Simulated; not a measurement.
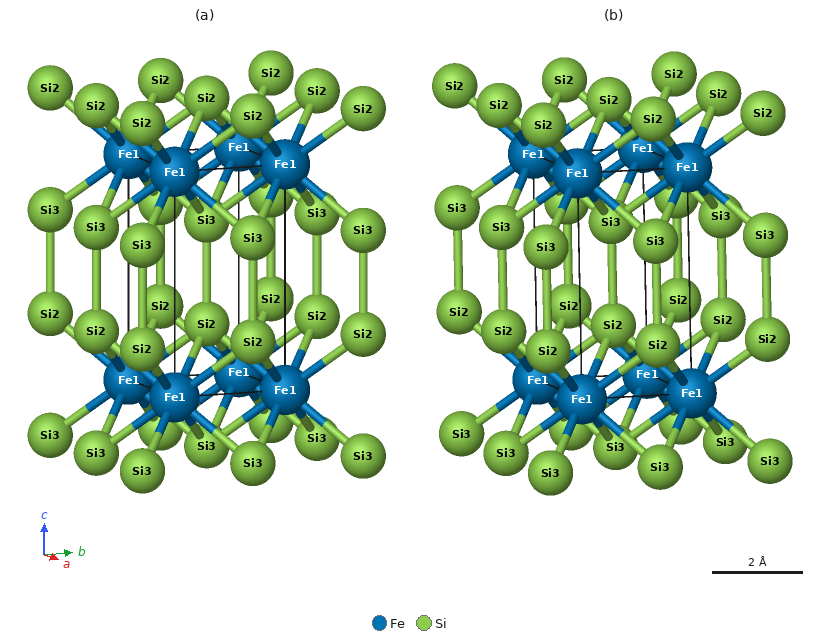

Left: crystalline FeSi$_{2}$ (set up in P4/mmm). Right: the same structure after one change, at the same scale. Style: ball-and-stick. Shown: the cell of the calculation, slightly off an axis.

Theory: DFT, PBEsol, PAW with the program's default frozen-core files, scalar-relativistic. Settings: plane-wave cutoff 420 eV; k-point mesh 14 × 14 × 7; occupations fermi dirac; smearing width 0.08 eV; collinear spin.

What distinguishes the right structure from the left one?

Answer. The cell is strained by −3.0 % along [2 2 1] and +1.5 % across it (volume −0.1 %), the atoms keeping their fractional coordinates. No relaxation follows.

How do the computed properties respond?

Answer. It costs 16.8 meV per atom. The pressure goes from −1.6 to −1.0 GPa. The principal stresses (compression positive) are 8.9 GPa along [2 2 1], −4.8 GPa along [1 −1 0], −7.1 GPa along [1 1 −1]. The largest forces, 0.42 eV/Å, act on Si2 and Si3; on Si2 it points roughly along [1 1 1]. Some distances before and after: Fe–Si 2.349 → 2.279 to 2.374 Å. The space group (tolerance 0.01 Å) goes from P4/mmm (No. 123) to C2/m (No. 12).

Of two timed runs behind this (inputs of 3 atoms), the shorter took 43 s of wall time and the longer 52 s, on one thread of Arm Neoverse V2. Launch command: `dft run input.yaml --threads 1 --pin off --max-ram 6144MiB --backend cpu --events-out ev --progress --plain --runs-dir out`. The hosts were shared with other jobs. The program was a development build.
